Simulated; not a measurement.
ScAu₂. A set of calculations on one system.

Space group I4/mmm; the calculation finds a residual pressure of about 2 GPa at this fixed cell. The cell comes from a database of computed structures, not from a measurement.

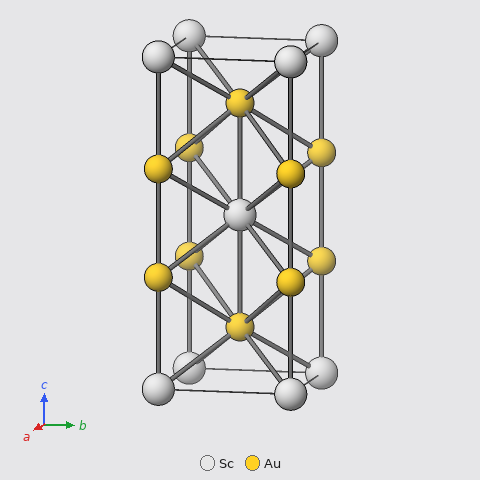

The conventional cell.

The calculation's input:

```
crystal:
  lattice:
    - [0.0, -3.5441872544, 0.0]
    - [3.5441872544, 0.0, 0.0]
    - [-1.7720936272, 1.7720936272, 4.388505034]
  atoms:
    - { symbol: Sc, position: [0.0, 0.0, 0.0] }
    - { symbol: Au, position: [0.66310853, 0.66310853, 0.32621706] }
    - { symbol: Au, position: [0.33689147, 0.33689147, 0.67378294] }
basis:
  ecutwfc: 420
  fft_grid_basis: typed
kpoints:
  mp_grid: { grid: [10, 10, 10] }
hamiltonian:
  xc: pbe
  pseudopotentials: { kind: paw }
scf:
  occupations: { method: gaussian, width: 0.05 }
output:
  forces: true
  stress: true
  eigenvalues: true
  bader: true
  write_density: true
  volumetric_format: npy
  elf: true
```

Launched as:

```sh
dft run input.yaml --threads 1 --pin off --max-ram 2560MiB --backend cpu --events-out ev --progress --plain --runs-dir out
```

The picture shows the conventional cell (a = 3.54 Å, b = 3.54 Å, c = 8.78 Å, α = 90.00°, β = 90.00°, γ = 90.00°).

These are results of an electronic-structure code, DFT PBE, scalar-relativistic, plane waves, PAW, not measurements.

Core electrons are frozen (PAW), so the maps are meaningful between the atoms, not at the nuclei.

Part 1: Bonding charge

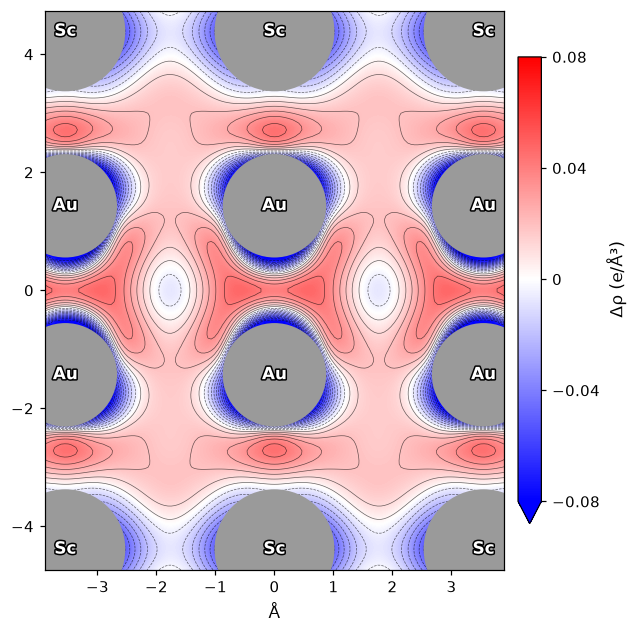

Deformation density (self-consistent density less superposed neutral spherical atoms): a map on the (100) plane of the conventional cell, with grey discs over the atomic cores. Cores are masked to 1.0 Å (Sc) and 0.9 Å (Au).

Question: Where does charge go when the atoms form this crystal?

Answer: Au–Au (2.86 Å): Δρ is +0.04 e/Å³ at the midpoint.
- Au–Sc (2.89 Å): Δρ is +0.04 e/Å³ at the midpoint.
- Sc–Sc (3.54 Å): Δρ is −0.008 e/Å³ at the midpoint.
- Over the whole cell, outside the masked cores, the largest gain, 0.05 e/Å³, lies 1.6 Å from a gold nucleus and 1.9 Å from a scandium one, and the largest loss lies at the edge of the masked core of Au.
- In all about 0.27 e an atom is rearranged against the free atoms.

Part 2: One group of states

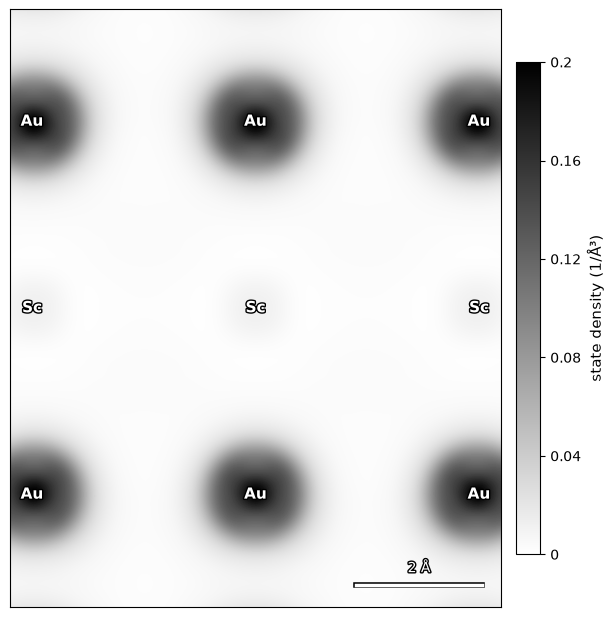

Density of the Kohn–Sham states from −5.8 to −2.9 eV about the Fermi level (the middle third of the occupied valence band), scaled to one electron a cell: a map on the (010) plane of the conventional cell.

Question: Which atoms and orbitals make up these states?

Answer: Löwdin projections on the PAW files' atomic orbitals give Au 5d (90 %).
In space (atomic cells sized by Bader volumes) the density divides as Au over 95 % and Sc little.

Part 3: Change of volume

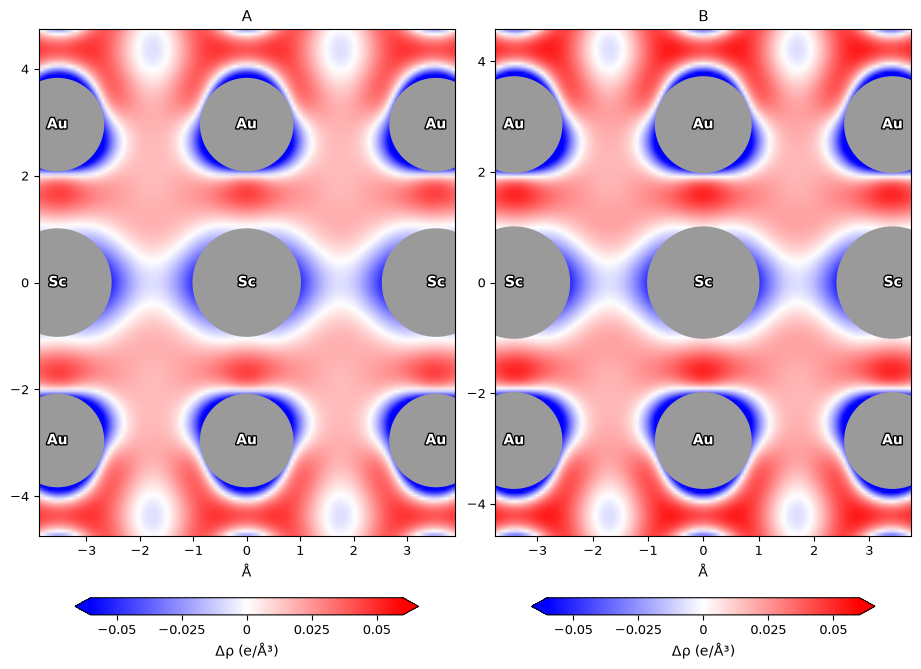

ScAu₂: deformation density on the (100) plane of the conventional cell at two volumes, with the same fractional coordinates and one colour scale. Grey discs cover the cores. Panel B has 90 % of the volume of panel A.

Question: How do bonds, bonding charge and pressure respond to this change of volume?

Answer: From A to B, Au–Au goes from 2.86 to 2.76 Å, and Δρ at its midpoint stays at +0.04 e/Å³.
- From A to B, Au–Sc goes from 2.89 to 2.79 Å, and Δρ at its midpoint from +0.04 to +0.05 e/Å³.
- The pressure is 2 GPa in A and 20 GPa in B.
- The rearranged charge is 0.27 e an atom in A and 0.28 e in B.

Part 4: Moving an atom

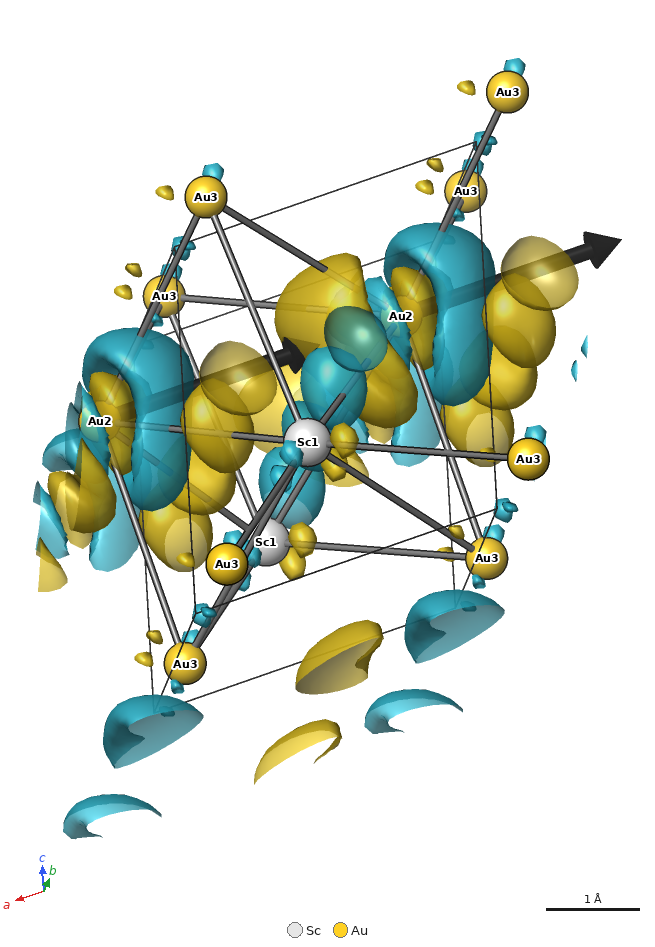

Au2 was moved by 0.15 Å along [−1 0 0] in the axes of the cell drawn (arrow, not to scale). Change of the density less the rigid motion of the neutral atom's own density: yellow surfaces at +0.01 and cyan ones at −0.01 e/Å³, in the cell of the calculation (origin moved) seen at an oblique angle.

Question: How do the electrons respond beyond following the atom?

Answer: About 0.13 e is rearranged in the cell. Outside the cores the largest gain lies at the edge of the masked core of Au, and the largest loss lies there too, on other sides.

Question: What restoring force does the calculation give for this move?

Answer: The force on it changes by 0.70 eV/Å along the move, against it: a stiffness of about 4.7 eV/Å² for this sublattice shift.

Part 5: Putting it together

The two pressures give a mean stiffness −ΔP/Δln V of about 171 GPa over this range, with the atoms held at their fractional positions.

Run times: 47 s (base cell), 13 s (state densities), 49 s (scaled cell) and 97 s (moved atom), on 1 thread of Arm Neoverse N1 (shared host).
